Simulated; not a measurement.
Take the following structure.

```yaml
crystal:
  lattice:
    - [5.46757, 0.00000, 0.00000]
    - [-2.73379, 4.73506, 0.00000]
    - [0.00000, 0.00000, 4.65414]
  atoms:
    - { symbol: Ti, position: [0.83021, 0.16979, 0.25000] }
    - { symbol: Ti, position: [0.66042, 0.83021, 0.75000] }
    - { symbol: Ti, position: [0.83021, 0.66042, 0.25000] }
    - { symbol: Ti, position: [0.16979, 0.83021, 0.75000] }
    - { symbol: Ti, position: [0.33958, 0.16979, 0.25000] }
    - { symbol: Ti, position: [0.16979, 0.33958, 0.75000] }
    - { symbol: Al, position: [0.33333, 0.66667, 0.25000] }
    - { symbol: Al, position: [0.66667, 0.33333, 0.75000] }
```

Describe what this structure looks like.

Answer. Its composition is Ti$_{3}$Al. The lattice is primitive hexagonal and the space group P6_3/mmc (No. 194). Counting shared atoms by their share gives 6 Ti, 2 Al, or 8 atoms. Each Ti is bonded to eight Ti and four Al in an anticuboctahedral arrangement (2.68 to 2.83 Å to Ti, 2.73 to 2.80 Å to Al). Around each Al lie twelve Ti in an anticuboctahedral arrangement at 2.73 to 2.80 Å. The bonds build a three-dimensional framework.

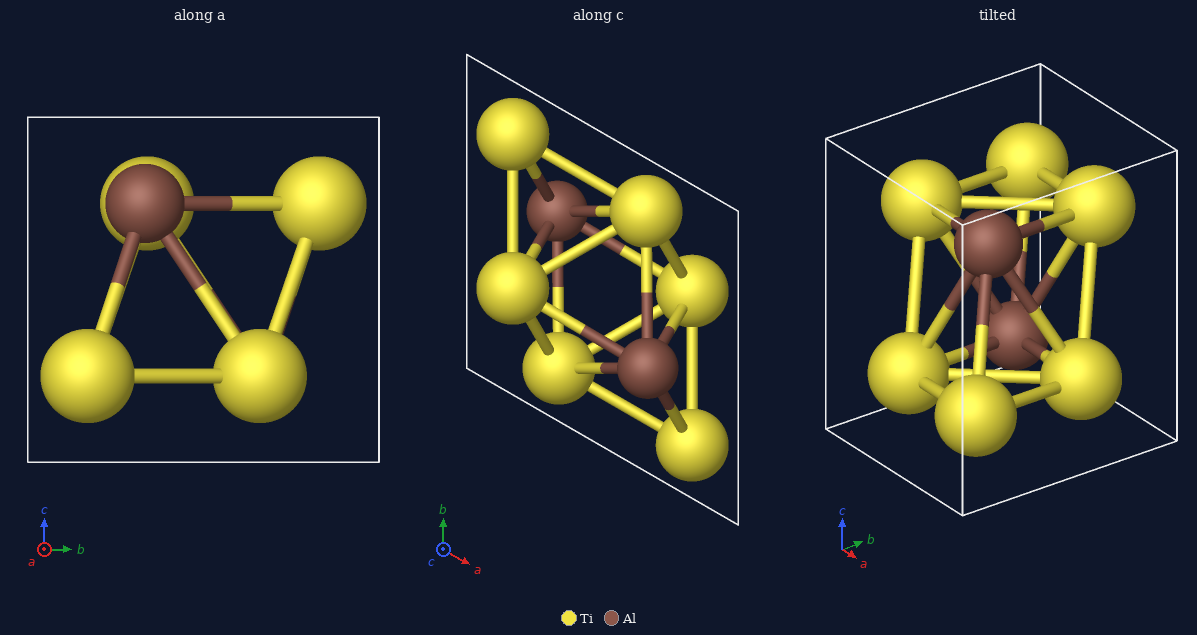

Drawn in the ball-and-stick manner and seen along the a axis, along the c axis and slightly off an axis. The wireframe shows the conventional unit cell.

The initial geometry was a structure as deposited in the Crystallography Open Database. The cell was then strained or its atoms displaced on purpose. A calculation with the program used it as input.

At this level of theory the run's own cell isn't at rest (compressed, at 14 GPa), so its distances can differ from those at equilibrium, the more so the softer the solid.

Run time: the PBE single point behind this (8 atoms in its input) needed 18 s on 2 threads of Intel Xeon at 2.7 GHz, with a peak memory of 0.69 GiB. Launch command: `dft run input.yaml --threads 2 --pin off --max-ram 5120MiB --backend cpu --events-out ev --progress --plain --runs-dir out`. The host was shared, and the program was a development build.
